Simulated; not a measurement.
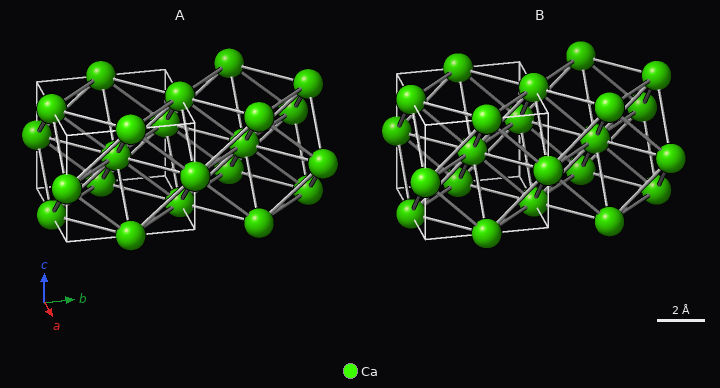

Two geometries of solid Ca: one is the relaxed structure, the other was perturbed away from it. A ball-and-stick model of the conventional cell (2 times the calculation's cell), repeated 1 × 2 × 1 with one cell outlined, seen from a free direction. Lengths and directions refer to the drawn axes.

These are results of DFT PBEsol, scalar-relativistic, plane waves, PAW, not measurements. (plane-wave cutoff 420 eV; k-point mesh 12 × 12 × 8; occupations gaussian; smearing width 0.1 eV; no spin polarisation)

**Which one is perturbed?**

Structure A is the perturbed one. Biaxial strain in the a–b plane, +4.5 %, is applied. The c axis and the atoms are relaxed. It costs 4.3 meV per atom. Pressure: 0.0 GPa before, −0.3 GPa after. The principal stresses (compression positive) are 0.0 GPa along c and −0.4 GPa across it. The volume changes by +1.5 %, with a = b 5.455 → 5.700 Å (+4.5 %), c 5.448 → 5.062 Å (−7.1 %). No atom moves by more than 0.005 Å relative to the cell. Near-neighbour distances before and after: Ca–Ca 3.856 → 3.812 to 4.031 Å. The space group (tolerance 0.01 Å) goes from Fm-3m (No. 225) to I4/mmm (No. 139).

Wall-clock times with 2 atoms in the input, where recorded: PBEsol single point, 11 s; PBEsol cell relaxation, 47 s. They ran on one thread (processor not recorded). Launch command of the longer: `dft run input.yaml --threads 1 --pin off --max-ram 1331MiB --backend cpu --events-out ev --progress --plain --runs-dir out`. Each time covers all that its run computed. The program was a development build.
